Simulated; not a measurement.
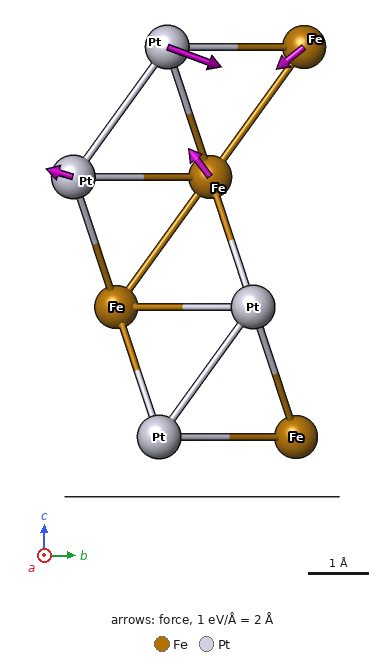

Starting geometry of a slab of composition FePt (cut from the P4/mmm phase) with the computed forces as purple arrows. Style: ball-and-stick. Shown: the 3 × 1 repeat of the cell, outlined in the plane, without the vacuum, along the a axis.

Case: clean slab, lower half held. The slab is the (1 0 1) face of FePt. 4 atoms are held fixed.

Method: DFT PBEsol, scalar-relativistic, plane waves, PAW. (plane-wave cutoff 420 eV; k-point mesh 11 × 6 × 1; occupations gaussian; smearing width 0.1 eV; collinear spin; dipole correction; atoms relaxed in a fixed cell; force threshold 0.03 eV/Å; at most 70 steps)

### What follows when this structure is relaxed?

It isn't relaxed: the largest force vector, on a Pt atom, is 0.49 eV/Å. The final displacements follow the starting forces only in part (cosine between the two patterns 0.67). After 4 geometry steps the energy has fallen by 32.7 meV per cell of the calculation. The largest force component left free by the constraints goes from 0.46 to 0.018 eV/Å. The largest move is that of a Fe atom, 0.082 Å at 76° to the normal (−c side). By element the largest moves are Fe 0.082 Å, Pt 0.080 Å. The lattice vectors keep their values. Some distances before and after: Fe–Fe 2.687 → 2.752 Å, Fe–Fe 2.687 → 2.625 Å, Fe–Pt 2.658 → 2.606 Å, Fe–Pt 2.658 → 2.702 Å.

Cost: a run of the PBEsol relaxation behind this (8 atoms in its input) took 3.1 min (wall time) on 2 threads of Intel Xeon 6975P-C (Granite Rapids), with a peak memory of 1.3 GiB. Command: `dft run input.yaml --threads 2 --pin off --max-ram 5120MiB --backend cpu --events-out ev --progress --plain --runs-dir out`. The host was shared with other jobs. The program was a development build.
